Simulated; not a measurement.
# Geometry relaxation, with input and output: CoO

CoO (2 atoms in the cell), computed with DFT PBE+U, scalar-relativistic, plane waves, PAW, Ueff = 3.32 eV on Co d, spin-polarised.

The structure derives from a Materials Project entry. Figures and captions count atoms from 1; the log counts them from 0 in places.

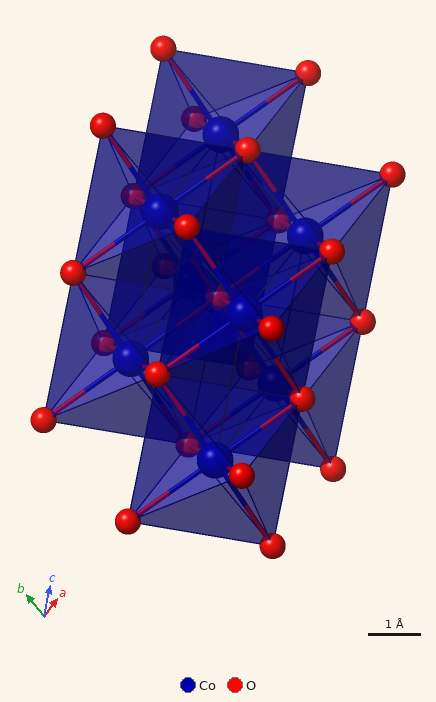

The starting structure (polyhedral view of the cell of the calculation, seen at an oblique angle; polyhedra are completed across the faces of the cell).

The input
```yaml
crystal:
  lattice:
    - [1.4726408144, 0.8502295706, 2.3703201762]
    - [-1.4726408144, 0.8502295706, 2.3703201762]
    - [0.0, -1.7004591412, 2.3703201762]
  atoms:
    - { symbol: Co, position: [0.0, 0.0, 0.0], spin: 2.88 }
    - { symbol: O, position: [0.5, 0.5, 0.5], spin: 0.24 }
basis:
  ecutwfc: 420
kpoints:
  mp_grid: { grid: [12, 12, 12] }
hamiltonian:
  xc: pbe
  hubbard: { sites: [{ species: Co, l: d, u_eff: 3.32 }] }
scf:
  occupations: { method: gaussian, width: 0.02 }
output:
  forces: true
  stress: true
  eigenvalues: true
  populations: true
  write_density: true
  write_potential: true
  elf: true
  volumetric_format: npy
magnetization:
  spin_polarized: true
relax:
  adjacent_minimum: "off"
  f_tol: 0.01
  max_steps: 30
  cell: { stress_tol: 0.1, fix: [volume] }
```

Hardware: 1 thread of Arm Neoverse V2, 128 GiB of memory available, shared host.

Launched with:
```bash
dft run input.yaml --threads 1 --pin off --max-ram 2560MiB --backend cpu --events-out ev --progress --plain --runs-dir out
```

The program's output
```
Co: projections on atomic orbitals take those of the free atom [Ne] 3s2 3p6 3d7 4s2, of charge +0.00 (hamiltonian.pseudopotentials.projection_atoms); the dataset's partial waves leave at most 1.4e-6 of an orbital's norm unspanned inside its sphere
O: projections on atomic orbitals take those of the free atom [He] 2s2 2p4, of charge +0.00 (hamiltonian.pseudopotentials.projection_atoms); the dataset's partial waves leave at most 1.9e-8 of an orbital's norm unspanned inside its sphere
Engine: dft, aarch64-unknown-linux-gnu
Pseudopotentials: kind: paw
Pseudopotential: Co, paw, valence charge 17, recommended cutoff 420 eV (normal), Co.paw
Pseudopotential: O, paw, valence charge 6, recommended cutoff 420 eV (normal), O.paw
Functional definition: PBE
  parameter kappa = 0.804
  parameter beta = 0.06672455060314922
  exchange = pbe_x(kappa = kappa, mu = beta*pi^2/3)
  correlation = pbe_c(beta = beta)
Crystal: 2 atoms, lattice volume = 17.807 Å³
Basis set: ecut = 420 eV, 337 PW (Γ), exchange–correlation on 40×40×40 points (8 copies of the dense FFT grid, shifted against one another)
Bands: 18, of which v1, the nominal top of the filled ones, is band 12 counted from 1 (11 counted from 0)
Symmetry: 12 space group operations
Space group: R-3m (ITA 166), of the structure as read, at distance tolerance 2.6e-5 Å
Magnetic group: BNS 166.97 (UNI 1327), of the structure as read, at distance tolerance 2.6e-5 Å
k-points: 189 of 1728
Non-local potential: Co, projectors of the file, l = 0: 3, l = 1: 2, l = 2: 3, l = 3: 1
Non-local potential: O, projectors of the file, l = 0: 2, l = 1: 2, l = 2: 1
PAW form: soft (Blöchl's): semilocal exchange-correlation on the pseudo side does not see the compensation charge
PAW one-centre angular grid: Co, 590 points (default); XC on 64 Gauss nodes
PAW one-centre angular grid: O, 110 points (default); XC on 64 Gauss nodes
Initial density: superposition of atomic densities (chi_scale 0.1, normalization cell, long waves kept (reshape's long-wave potential 0.00 eV rms))
Starting moments: Σ|m| = 3.12 μB on 2 of 2 sites
Initial wavefunctions: pseudopotential atomic-orbital guess
Functional: x = pbe(κ = 0.804, μ = 0.2195149727645171), c = pbe(β = 0.06672455060314922)
SCF iter   1: F=—  HF=-5691.620562 eV  |F-HF|=—  |Δ(HF+E_count)|=         —  Δρ=2.94e-1 (↑9.53e-2 ↓2.94e-1)  dr2=1.94e1  dr2_m=2.12e0  M=1.971 μB ∫|m|=1.971 μB  β_m=0.30  ethr=3.10e-3  ⟨swp⟩=5.0  Hψ=29583  notcnv=0
preconditioner: auto → none  [metal: Δε(μ)=0.003 eV  Ē_g=17.153 eV  σ=0.020 eV  W_gap=0.09  n_scr=8 (ndim 8)  ℏωp=34.1 eV  f_vac=0.000  D(μ)=3.46/eV (n_scr^D=58)  sad-step TF]
SCF iter   2: F=—  HF=-5690.018772 eV  |F-HF|=—  |Δ(HF+E_count)|=    1.60e0  Δρ=8.72e-2 (↑5.19e-2 ↓8.72e-2)  dr2=6.81e-1  dr2_m=4.60e-1  M=3.000 μB ∫|m|=3.004 μB  β_m=1.00  ethr=3.10e-3  ⟨swp⟩=3.0  Hψ=17960  notcnv=0  defer=498
SCF iter   3: F=—  HF=-5690.086834 eV  |F-HF|=—  |Δ(HF+E_count)|=   6.81e-2  Δρ=2.81e-2 (↑2.70e-2 ↓2.81e-2)  dr2=1.58e-1  dr2_m=4.12e-3  M=3.000 μB ∫|m|=3.012 μB  β_m=1.00  ethr=2.96e-3  ⟨swp⟩=3.0  Hψ=15316  notcnv=0  defer=478
SCF iter   4: F=—  HF=-5690.254652 eV  |F-HF|=—  |Δ(HF+E_count)|=   1.68e-1  Δρ=1.10e-2 (↑1.09e-2 ↓1.10e-2)  dr2=2.38e-2  dr2_m=2.84e-3  M=2.952 μB ∫|m|=2.967 μB  β_m=0.30  ethr=6.87e-4  ⟨swp⟩=2.3  Hψ=11675  notcnv=0  defer=476
Mixer restart at iter 4: flushing history
spin-set hold released at iteration 4 (site moments contracting): the magnetisation degrees of freedom join the quasi-Newton model from the next iteration; the mixer history was flushed
SCF iter   5: F=—  HF=-5691.073765 eV  |F-HF|=—  |Δ(HF+E_count)|=         —  Δρ=3.98e-2 (↑7.40e-3 ↓3.98e-2)  dr2=4.99e-2  dr2_m=6.25e-2  M=3.000 μB ∫|m|=3.014 μB  β_m=1.00  ethr=1.03e-4  ⟨swp⟩=2.4  Hψ=11438  notcnv=0  defer=490
Mixer restart at iter 5: flushing history
SCF iter   6: F=—  HF=-5690.657892 eV  |F-HF|=—  |Δ(HF+E_count)|=   4.16e-1  Δρ=1.39e-2 (↑9.91e-3 ↓1.39e-2)  dr2=7.77e-2  dr2_m=2.98e-3  M=3.000 μB ∫|m|=3.016 μB  β_m=0.30  ethr=2.17e-4  ⟨swp⟩=2.1  Hψ=14164  notcnv=0  defer=490
SCF iter   7: F=—  HF=-5690.638177 eV  |F-HF|=—  |Δ(HF+E_count)|=   1.97e-2  Δρ=3.93e-3 (↑3.93e-3 ↓3.31e-3)  dr2=4.37e-3  dr2_m=5.82e-5  M=2.995 μB ∫|m|=3.010 μB  β_m=0.30  ethr=2.17e-4  ⟨swp⟩=2.1  Hψ=11876  notcnv=0  defer=548
SCF iter   8: F=—  HF=-5690.636944 eV  |F-HF|=—  |Δ(HF+E_count)|=   1.23e-3  Δρ=2.29e-3 (↑9.62e-4 ↓2.29e-3)  dr2=9.71e-4  dr2_m=2.64e-4  M=3.000 μB ∫|m|=3.014 μB  β_m=0.31  ethr=1.90e-5  ⟨swp⟩=2.4  Hψ=11667  notcnv=0  defer=548
Mixer restart at iter 8: flushing history
SCF iter   9: F=—  HF=-5694.097450 eV  |F-HF|=—  |Δ(HF+E_count)|=         —  Δρ=1.15e-1 (↑2.60e-3 ↓1.15e-1)  dr2=3.62e-1  dr2_m=5.49e-1  M=3.000 μB ∫|m|=3.004 μB  β_m=1.00  ethr=4.22e-6  ⟨swp⟩=2.1  Hψ=9483  notcnv=0  defer=548
Mixer restart at iter 9: flushing history
SCF iter  10: F=—  HF=-5691.231095 eV  |F-HF|=—  |Δ(HF+E_count)|=    2.87e0  Δρ=1.27e-2 (↑7.73e-3 ↓1.27e-2)  dr2=3.94e-2  dr2_m=2.67e-3  M=3.000 μB ∫|m|=3.008 μB  β_m=0.31  ethr=2.17e-4  ⟨swp⟩=3.0  Hψ=16205  notcnv=0  defer=606
SCF iter  11: F=—  HF=-5691.221533 eV  |F-HF|=—  |Δ(HF+E_count)|=   9.56e-3  Δρ=4.34e-3 (↑4.34e-3 ↓1.59e-3)  dr2=2.55e-3  dr2_m=7.11e-4  M=3.000 μB ∫|m|=3.007 μB  β_m=0.30  ethr=1.71e-4  ⟨swp⟩=2.5  Hψ=14256  notcnv=0  defer=604
SCF iter  12: F=—  HF=-5691.221208 eV  |F-HF|=—  |Δ(HF+E_count)|=   3.25e-4  Δρ=2.12e-3 (↑2.11e-3 ↓2.12e-3)  dr2=2.52e-4  dr2_m=6.02e-4  M=3.000 μB ∫|m|=3.008 μB  β_m=0.44  ethr=1.11e-5  ⟨swp⟩=2.3  Hψ=9948  notcnv=0  defer=604
SCF iter  13: F=—  HF=-5691.221691 eV  |F-HF|=—  |Δ(HF+E_count)|=   4.83e-4  Δρ=1.28e-3 (↑1.23e-3 ↓1.28e-3)  dr2=1.50e-4  dr2_m=1.85e-4  M=3.000 μB ∫|m|=3.008 μB  β_m=0.55  ethr=1.10e-6  ⟨swp⟩=2.3  Hψ=9220  notcnv=0  defer=604
SCF iter  14: F=—  HF=-5691.221987 eV  |F-HF|=—  |Δ(HF+E_count)|=   2.96e-4  Δρ=7.22e-4 (↑1.67e-4 ↓7.22e-4)  dr2=1.65e-5  dr2_m=2.67e-5  M=3.000 μB ∫|m|=3.008 μB  β_m=0.77  ethr=6.52e-7  ⟨swp⟩=2.0  Hψ=10118  notcnv=0  defer=604
SCF iter  15: F=—  HF=-5691.222069 eV  |F-HF|=—  |Δ(HF+E_count)|=   8.17e-5  Δρ=2.37e-4 (↑2.21e-5 ↓2.37e-4)  dr2=1.96e-6  dr2_m=2.54e-6  M=3.000 μB ∫|m|=3.007 μB  β_m=0.89  ethr=7.17e-8  ⟨swp⟩=2.3  Hψ=10675  notcnv=0  defer=604
SCF iter  16: F=—  HF=-5691.222080 eV  |F-HF|=—  |Δ(HF+E_count)|=         —  Δρ=8.96e-5 (↑1.00e-5 ↓8.96e-5)  dr2=2.99e-7  dr2_m=3.48e-7  M=3.000 μB ∫|m|=3.007 μB  β_m=1.00  ethr=8.52e-9  ⟨swp⟩=2.0  Hψ=10329  notcnv=0  defer=604
Mixer restart at iter 16: flushing history
SCF iter  17: F=—  HF=-5689.865707 eV  |F-HF|=—  |Δ(HF+E_count)|=         —  Δρ=3.05e-2 (↑1.53e-5 ↓3.05e-2)  dr2=7.41e-2  dr2_m=3.80e-2  M=3.000 μB ∫|m|=3.008 μB  ethr=2.17e-4  ⟨swp⟩=1.5  Hψ=7192  notcnv=0  defer=604
Mixer restart at iter 17: flushing history
SCF iter  18: F=—  HF=-5691.222079 eV  |F-HF|=—  |Δ(HF+E_count)|=         —  Δρ=4.20e-5 (↑8.84e-6 ↓4.20e-5)  dr2=9.77e-8  dr2_m=8.00e-8  M=3.000 μB ∫|m|=3.007 μB  β_m=0.89  ethr=1.30e-9  ⟨swp⟩=5.0  Hψ=27948  notcnv=0  defer=556
SCF iter  19: F=—  HF=-5691.222079 eV  |F-HF|=—  |Δ(HF+E_count)|=   2.16e-7  Δρ=3.40e-5 (↑2.51e-5 ↓3.40e-5)  dr2=3.54e-7  dr2_m=1.86e-8  M=3.000 μB ∫|m|=3.007 μB  β_m=0.89  ethr=4.25e-10  ⟨swp⟩=2.0  Hψ=14168  notcnv=0  defer=556
SCF iter  20: F=—  HF=-5691.222079 eV  |F-HF|=—  |Δ(HF+E_count)|=   1.71e-7  Δρ=5.23e-5 (↑3.48e-5 ↓5.23e-5)  dr2=8.86e-7  dr2_m=2.41e-8  M=3.000 μB ∫|m|=3.007 μB  β_m=0.66  ethr=4.25e-10  ⟨swp⟩=2.1  Hψ=10580  notcnv=0  defer=556
SCF iter  21: F=-5691.222079 eV  HF=-5691.222079 eV  |F-HF|=7.98e-10  |Δ(HF+E_count)|=   1.77e-7  Δρ=3.59e-6 (↑3.01e-6 ↓3.59e-6)  dr2=2.25e-9  dr2_m=6.88e-10  M=3.000 μB ∫|m|=3.007 μB  ethr=4.25e-10  ⟨swp⟩=9.0  Hψ=40883  notcnv=0
SCF 1 converged in 21 iterations: F = -5691.222079 eV  dr2 = 2.25e-9
  greatest PAW one-centre occupation: 1.004 electrons in one spin orbital (limit 2), on the Co atom at site 0 (counted from 0), in its partial waves of l = 1
relax step   1: F+E_penalty+E_count = -5691.22207919 eV  Δ(F+E_penalty+E_count) = +0.000e0 eV  max|allowed force component| = 2.104e-30 eV/Å  Δτ_max = 0.0000 Å  P = +28.794 GPa  Ω = 17.807 Å³  fix = [volume]  reactions: volume +28.794 GPa  (21 SCF iters, dr2 threshold 1.00e-7 eV, accepted)
Initial density: handed on by an earlier stage of this run
Starting moments: Σ|m| = 3.12 μB on 2 of 2 sites; this step starts from the density that it was given
Initial wavefunctions: pseudopotential atomic-orbital guess (no wavefunctions were taken with the density)
iter 1 solved again at ethr=7.97e-9 eV; its pass at ethr=3.10e-3 eV (dr2=1.83e-6 eV) is discarded
SCF iter   1: F=—  HF=-5691.222079 eV  |F-HF|=—  |Δ(HF+E_count)|=         —  Δρ=3.68e-6 (↑3.01e-6 ↓3.68e-6)  dr2=2.47e-9  dr2_m=6.75e-10  M=3.000 μB ∫|m|=3.007 μB  β_m=0.30  ethr=7.97e-9  ⟨swp⟩=3.8  Hψ=51377  notcnv=0
preconditioner: auto → none  [insulator: Δε(μ)=0.939 eV  Ē_g=17.217 eV  σ=0.020 eV  W_gap=1.00  n_scr=8 (ndim 8)  ℏωp=34.1 eV  f_vac=0.000  D(μ)=0.00/eV (n_scr^D=0)  ε∞_Penn≈4.9]
SCF iter   2: F=—  HF=-5691.222079 eV  |F-HF|=—  |Δ(HF+E_count)|=   1.29e-9  Δρ=2.96e-6 (↑8.84e-7 ↓2.96e-6)  dr2=3.09e-10  dr2_m=5.71e-10  M=3.000 μB ∫|m|=3.007 μB  β_m=0.36  ethr=1.08e-11  ⟨swp⟩=2.0  Hψ=9899  notcnv=0
SCF iter   3: F=—  HF=-5691.222079 eV  |F-HF|=—  |Δ(HF+E_count)|=  5.18e-10  Δρ=2.33e-6 (↑1.03e-6 ↓2.33e-6)  dr2=1.58e-10  dr2_m=3.68e-10  M=3.000 μB ∫|m|=3.007 μB  β_m=0.68  ethr=1.34e-12  ⟨swp⟩=2.1  Hψ=9081  notcnv=0
SCF iter   4: F=—  HF=-5691.222079 eV  |F-HF|=—  |Δ(HF+E_count)|=   1.38e-9  Δρ=1.01e-6 (↑1.01e-6 ↓5.81e-7)  dr2=2.55e-10  dr2_m=1.37e-11  M=3.000 μB ∫|m|=3.007 μB  β_m=0.60  ethr=1.00e-12  ⟨swp⟩=2.0  Hψ=11149  notcnv=0
SCF iter   5: F=-5691.222079 eV  HF=-5691.222079 eV  |F-HF|=1.82e-12  |Δ(HF+E_count)|=  8.46e-11  Δρ=3.92e-7 (↑2.77e-7 ↓3.92e-7)  dr2=1.05e-11  dr2_m=1.28e-11  M=3.000 μB ∫|m|=3.007 μB  ethr=1.00e-12  ⟨swp⟩=4.0  Hψ=29516  notcnv=0
SCF 2 converged in 5 iterations: F = -5691.222079 eV  dr2 = 1.05e-11
relax step   2: F+E_penalty+E_count = -5691.22207919 eV  Δ(F+E_penalty+E_count) = -2.783e-9 eV  max|allowed force component| = 1.841e-30 eV/Å  Δτ_max = 0.0000 Å  P = +28.793 GPa  Ω = 17.807 Å³  fix = [volume]  reactions: volume +28.793 GPa  stress off target by 7.01e-3 GPa on what of the cell is left free  SCF on the basis re-selected at this cell (its energy is not comparable with the rows above)  (5 SCF iters)
basis re-selected at this cell: Δ(F+E_penalty+E_count) = -2.783e-9 eV, ΔP = -0.000 GPa vs the last step (what re-selecting the basis moved, of the pressure what is left beyond the Pulay correction that the steps carried, after the strain that the cell walked since its last selection, with what the two solves' SCF thresholds leave and, on support functions, any second-order correction that the steps lacked; it is no measure of the basis error at this ecutwfc). This SCF's stress stands 7.01e-3 GPa from its target on what of the cell is left free (relax.cell.stress_tol is 1.00e-1 GPa) and its largest allowed force component is 1.84e-30 eV/Å (relax.f_tol is 1.00e-2 eV/Å): within both
SCF converged after 5 iterations
Magnetization: 3.0000 μB (13.0000 up, 10.0000 down)
Absolute magnetization: 3.0058 μB (∫|ρ↑−ρ↓|, with the PAW one-centre terms)
Spin contamination: 0.0032 ħ² per cell (⟨S²⟩ above its minimum at these occupations)
Per-site moments (μB) at R_I (Å): [(2.569288182957452, 0.8549967539155153), (0.2502538204602234, 0.8549967539155153)]
Free energy (F): -5691.222079 eV
Harris-Foulkes:  -5691.222079 eV  (|F-HF|=1.82e-12)
Internal energy: -5691.222079 eV  (E = F + TS)
E sigma→0 (E₀):  -5691.222079 eV
Fermi energy:    15.814589 eV
--- Per-component energies (eV) ---
  E_band       = -282.509387
  E_kinetic    = 621.001667
  E_local      = -3309.987822  (includes V_loc(G=0)·N_el)
  E_nonlocal   = 515.716023
  E_hartree    = 1363.554300
  E_xc         = -229.882782
  E_vxc        = -295.513070  (∫ρ·V_xc dr)
  E_hubbard    = 0.565315  (on-site DFT+U / exact-exchange correction)
  E_vhub       = -10.990782  (the Hubbard potential's part of the band-sum identity)
  E_paw        = -1677.966978  (= ΣΔE_a)
  E_vpaw       = -529.846759  (= ΣTr[D̂ρ^β])
  E_aug_tail   = 0.002599  (compensation charges beyond the density's cutoff)
  E_ewald      = -2974.224401
  E_smearing   = -0.000000  (= −TS)
  E_closure    = 0.000000  (closes the sum)
  Σ components = -5691.222079   (vs F -5691.222079, Δ=0.00e0)
--- Forces (eV/Å), atoms counted from 1 ---
  atom   1  Co     0.00000000     0.00000000    -0.00000000
  atom   2  O      0.00000000     0.00000000    -0.00000000
  max |Σ_I F_I| component: 4.73e-30 eV/Å
--- Stress (GPa, compression-positive) ---
       28.796733      -0.000000       0.000000
       -0.000000      28.796733       0.000000
        0.000000       0.000000      28.786213
  P = ⅓ Tr σ = 28.7932 GPa (287.932 kbar)
--- Band table (eV; the first three rows and the last of 378) ---
  k-point 0 ↑: bands = ["-81.5763", "-45.3875", "-44.5596", "-44.5596", "-5.1306", "9.6576", "10.3492", "10.3492", "10.8821", "10.8821", "12.4365", "12.4365", "12.4762", "17.0157", "32.4412", "34.1694", "34.1694", "34.1862"]
  k-point 1 ↑: bands = ["-81.5759", "-45.3884", "-44.5628", "-44.5600", "-5.0444", "9.6319", "10.0751", "10.1130", "10.6442", "10.8938", "12.2177", "12.7876", "12.7889", "17.5349", "31.1356", "33.9623", "33.9669", "34.8883"]
  k-point 2 ↑: bands = ["-81.5750", "-45.3909", "-44.5716", "-44.5612", "-4.7999", "9.3134", "9.5019", "9.6035", "10.1788", "11.0218", "12.0580", "13.4360", "13.4844", "18.6473", "29.1931", "33.0724", "33.0917", "35.4841"]
  k-point 188 ↓: bands = ["-78.3023", "-41.9055", "-41.5480", "-41.5480", "-3.1263", "7.6260", "10.8148", "10.8148", "13.4821", "13.4821", "17.5851", "19.5688", "19.5688", "21.0554", "26.8632", "29.7347", "29.7347", "37.7777"]
Occupation matrices written to [file]
--- Relaxed structure (1 steps of the walk, 1 accepted, 1 SCFs on fresh bases) ---
  F+E_penalty+E_count = -5691.22207919 eV   max|allowed force component| = 1.841e-30 eV/Å   (the final SCF, on the basis selected at the relaxed cell)
  cell:  # Å, volume = 17.8070 Å³
    - [1.4726408143883347, 0.850229570606735, 2.3703201762]
    - [-1.4726408143883347, 0.850229570606735, 2.3703201762]
    - [0.0, -1.70045914121347, 2.3703201762]
  atoms:
    - { symbol: Co, position: [0.0, 0.0, 0.0] }
    - { symbol: O, position: [0.5, 0.5, 0.5] }
--- Löwdin populations: 2 sites ---
  site symbol       q [e]    m [muB]
     0     Co     15.8154     2.6692
     1      O      7.0610     0.3257
  spilling = 0.005377 (of n_electrons = 23.000000)
```

Trajectory as extended XYZ (Å, eV, eV/Å), 2 frames, from step=1 to step=2
```
2
Lattice="1.4726 0.8502 2.3703 -1.4726 0.8502 2.3703 0.0000 -1.7005 2.3703" Properties=species:S:1:pos:R:3:forces:R:3 step=1 energy=-5691.22208 pressure_GPa=28.79
Co    0.0000    0.0000    0.0000    0.0000   0.0000   0.0000
O     0.0000    0.0000    3.5555    0.0000   0.0000   0.0000
2
Lattice="1.4726 0.8502 2.3703 -1.4726 0.8502 2.3703 0.0000 -1.7005 2.3703" Properties=species:S:1:pos:R:3:forces:R:3 step=2 energy=-5691.22208 pressure_GPa=28.79
Co    0.0000    0.0000    0.0000    0.0000   0.0000   0.0000
O     0.0000    0.0000    3.5555    0.0000   0.0000   0.0000
```

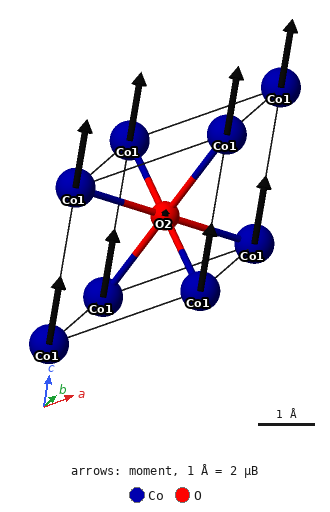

Magnetic moments of the sites as black arrows (ball-and-stick view of the cell of the calculation, seen slightly off an axis; atoms are numbered from 1 in the order of the input); small moments hardly show. The run is collinear, so the axis drawn is arbitrary. Site moments: Co1 (2.57 μB); O2 (0.25 μB). They are counted near the atoms and needn't add up to the moment of the cell.

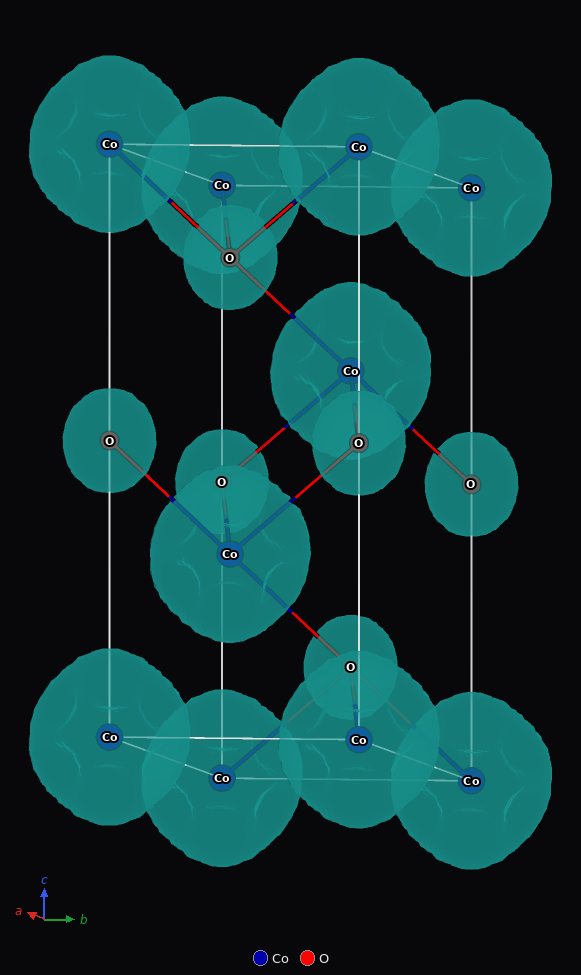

Isosurface of the magnetisation density (up minus down) at +0.1 e/Å³ (teal), seen at an oblique angle. Sticks mark near contacts. The outline is the cell set on symmetry axes. The cell of the calculation (2 atoms) carries 3.0 μB net. In a PAW calculation such maps are meaningful between the atoms, not at the nuclei.

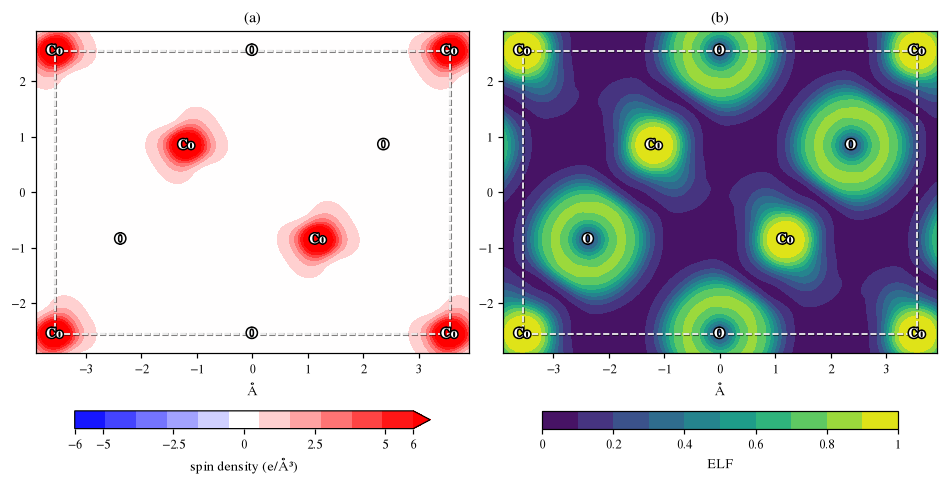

(a) spin density; (b) electron localisation function on the (110) plane of the conventional cell. The section cuts through Co and O sites. Co–O (2.07 Å): the ELF is about 0.15 at the midpoint. The strong features right at Co lie inside the PAW spheres (semicore, d or f shells) and say nothing about bonding. The cell of the calculation (2 atoms) carries 3.0 μB net.

Summary

- outcome: converged
- space group (tolerance 0.01 Å): R-3m (166)
- electrons treated: 23
- free energy: −5691.2221 eV
- Fermi energy: 15.815 eV
- gap on the k-point mesh: 0.94 eV
- net moment of the cell: 3.00 μB
- integrated absolute moment: 3.01 μB
- pressure: 28.79 GPa
- final volume: 17.81 Å³
- largest force (length of the vector) at the end: under 0.001 eV/Å
- final cell: a = 2.917 Å, b = 2.917 Å, c = 2.917 Å, α = 60.64°, β = 60.64°, γ = 60.64°
- wall time: 36 s
- peak memory: 0.45 GiB

The electronic state found may not be the lowest one. The cell is under a pressure of 29 GPa at this level, so it is not at its volume of zero pressure.
